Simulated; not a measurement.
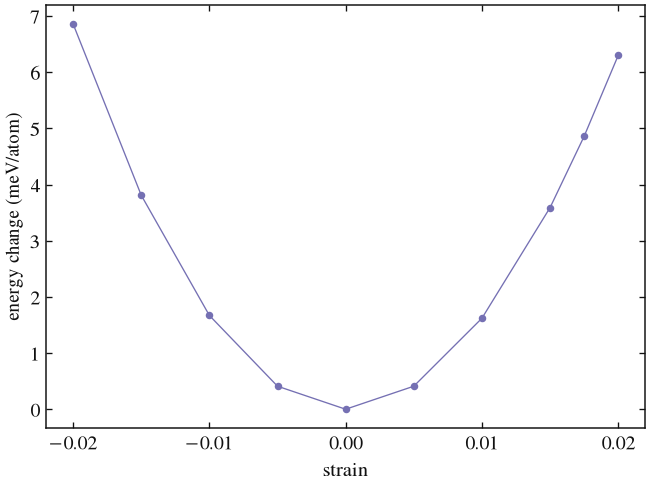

The plot gives the computed energy change against strain.

How it was computed, with an electronic-structure code: homogeneous strain of a crystal along one Voigt pattern with engineering shear, fractional coordinates fixed, by plane-wave density functional theory with PAW datasets, free energies less that of the undisturbed cell, pressure positive in compression; scalar-relativistic. Level: PBEsol, no spin polarisation.

**For which of these solids was it computed?**
A. SrTiO₃, Pm-3m (No. 221), 11.8 Å³/atom, strain pattern [0, 0, 0, 1, 0, 0]
B. TiAl, P-6m2 (No. 187), 16.2 Å³/atom, strain pattern [0, 0, 1, 0, 0, 0]
C. WS₂, P-6m2 (No. 187), 48.4 Å³/atom, strain pattern [0, 1, 0, 0, 0, 0]

C, WS₂: energy change from 0.00 meV/atom to 6.86 meV/atom. The others give: SrTiO₃, energy change from 0.00 meV/atom to 6.75 meV/atom; TiAl, energy change from 0.00 meV/atom to 4.89 meV/atom.

Timing: 27 of the runs behind this (PBEsol single point; inputs of 2 to 5 atoms) took 4.3 to 20 s of wall time each (median 13 s), on 1 to 2 threads of Arm Neoverse V1 or Arm Neoverse V2. The hosts were shared, and the program was a development build.
